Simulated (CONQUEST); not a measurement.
## HfS₂: 7 runs along one coordinate

System: HfS₂ (P-3m1, 6 atoms in the cell).
Method: Kohn-Sham DFT of a periodic cell, PBE, PseudoDojo NC PBE, no spin polarisation (CONQUEST 1.3).

The 7 runs differ only in the geometry, by an even scaling of the cell at fixed fractional positions. The structure derives from a Materials Project entry.

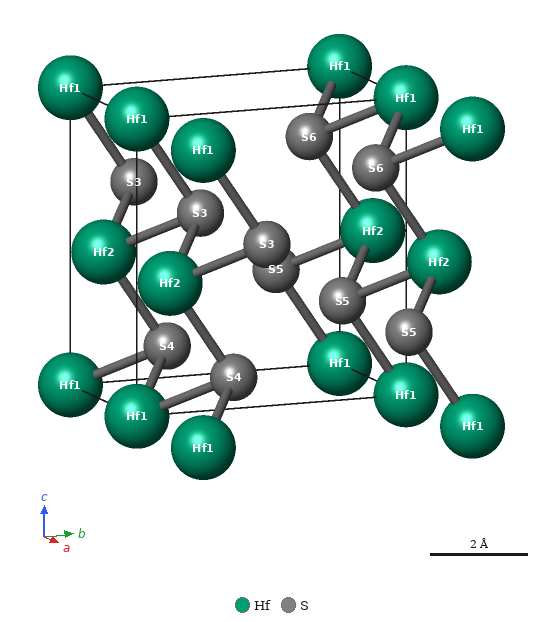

Figure 1. The structure of run 4 (ball-and-stick view of the cell of the calculation, repeated 2 × 1 × 1, seen slightly off an axis; atoms are numbered from 1 in the order of the input).

## Input of run 4
```
IO.Title HfS2
IO.Coordinates coords.dat
IO.FractionalAtomicCoords T
IO.Iprint 2
IO.Iprint_init 1
General.NumberOfSpecies 2
General.PseudopotentialType hamann
AtomMove.TypeOfRun static
AtomMove.FullStress T
Grid.PointsAlongX 36
Grid.PointsAlongY 60
Grid.PointsAlongZ 60
DM.SolutionMethod diagon
Diag.MPMesh T
Diag.GammaCentred T
Diag.MPMeshX 7
Diag.MPMeshY 5
Diag.MPMeshZ 4
Diag.kT 0.00183747
minE.SCTolerance 1e-6
SC.MaxIters 100
IO.AtomChargeOutput T
%block ChemicalSpeciesLabel
1 178.490 Hf
2 32.070 S
%endblock
```

Command:
```bash
Conquest
```

Lattice vectors (Å) and fractional positions of run 4:
```
   3.639664    0.000000    0.000000
   0.000000    6.055562    0.000000
   0.000000    0.000000    6.304083
Hf  0.000000  0.000000  0.000000
Hf  0.500000  0.000000  0.500000
S   0.000000  0.236048  0.666667
S   0.500000  0.236048  0.166667
S   0.000000  0.763952  0.333333
S   0.500000  0.763952  0.833333
```

Run 3 has the same physical settings and fractional positions; its lattice vectors (Å) are:
```
   3.615236    0.000000    0.000000
   0.000000    6.014920    0.000000
   0.000000    0.000000    6.261773
```

## Results, with one run withheld

```tsv
run	volume per atom (Å³)	free energy per atom, from the lowest run given (meV)	pressure (GPa)	gap on the mesh (eV)
1	21.768	50.30	9.49	1.07
2	22.231	26.92	6.69	1.08
3	22.694	?	?	?
4	23.157	2.56	1.92	1.09
5	23.620	0.00	−0.06	1.09
6	24.084	3.01	−1.91	1.09
7	24.547	11.20	−3.64	1.09
```

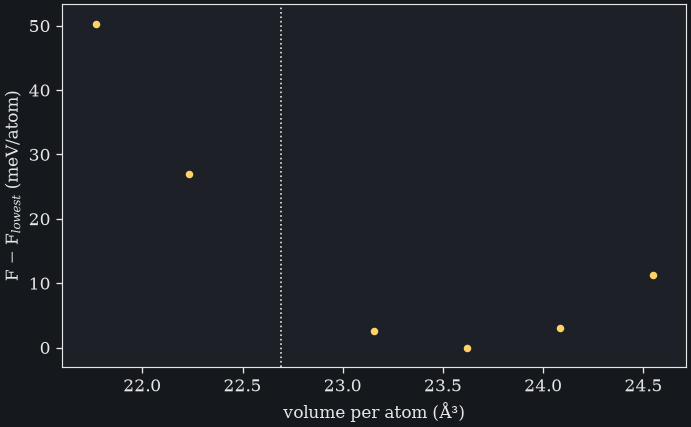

Figure 2. Free energy per atom of the runs given; the dotted line marks run 3.

Estimate the energy of run 3 from the others.

A cubic polynomial in V^(−2/3) (the Birch–Murnaghan form), fitted to the 6 runs given, misses them by at most 0.05 meV per atom. With x = V^(−2/3) − 0.12294 Å⁻², it reads F = 2.0558 + 3049.2 x + 1.1189e+06 x² + 1.3852e+06 x³ (meV per atom). At run 3 it gives 11.29 meV per atom, and the run itself gives 11.27. The slope of the fit gives a pressure −dF/dV of 4.18 GPa there, and the run prints 4.13 GPa. The two needn't agree exactly: the fit is approximate, and the printed stress carries an error of its own. The fit has its minimum at 23.591 Å³ per atom, where V d²F/dV² gives 99.3 GPa. Cell shape and fractional positions are held, so this is the stiffness under even scaling; the relaxed bulk modulus wasn't computed and can be far lower in a crystal of layers, chains or molecules like this one.

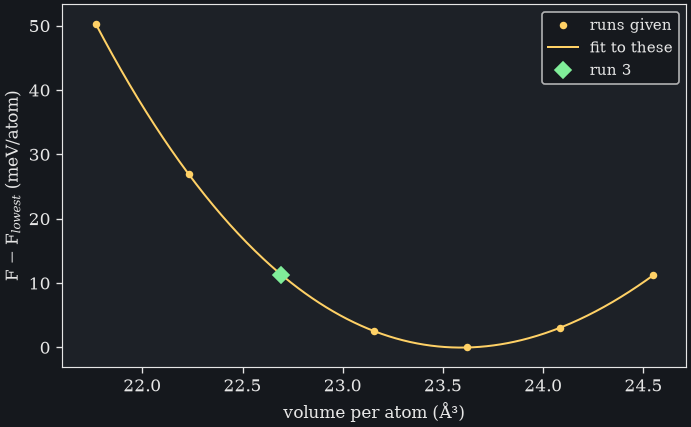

Figure 3. The fit and the withheld run.

## Some lines of the output (run 3)
```
[...]
          Free Energy (E-TS)               :      -157.204066287822030 Ha
          DFT Total Energy                 :      -156.988438374887181 Ha
          DFT Total Energy                 :      -157.152584311641306 Ha
          Free Energy (E-TS)               :      -157.157500355183743 Ha
          DFT Total Energy                 :      -157.152741012126626 Ha
          Free Energy (E-TS)               :      -157.156299488650518 Ha
          DFT Total Energy                 :      -157.156265662893389 Ha
          Free Energy (E-TS)               :      -157.156289425434949 Ha
          DFT Total Energy                 :      -157.156289218516321 Ha
          Free Energy (E-TS)               :      -157.156289370083385 Ha
          DFT Total Energy                 :      -157.156289341047625 Ha
      | Free Energy as E-TS      =      -157.156289370083385 Ha
      |* DFT total energy        =      -157.156289341047625 Ha
    force: Average pressure:      4.12716074 GPa
```

Notes: Points of doubt noted for this run: small atomic basis. Spin–orbit coupling is left out, which matters for Hf. With a small basis of atomic orbitals these values can differ much from converged plane-wave results.

Time and hardware: 7 timed runs behind this (PBE equation of state) took 35 to 39 s of wall time each (median 37 s), on one thread of Intel Xeon Platinum 8488C (Sapphire Rapids). The hosts were shared with other jobs, which can slow a run.
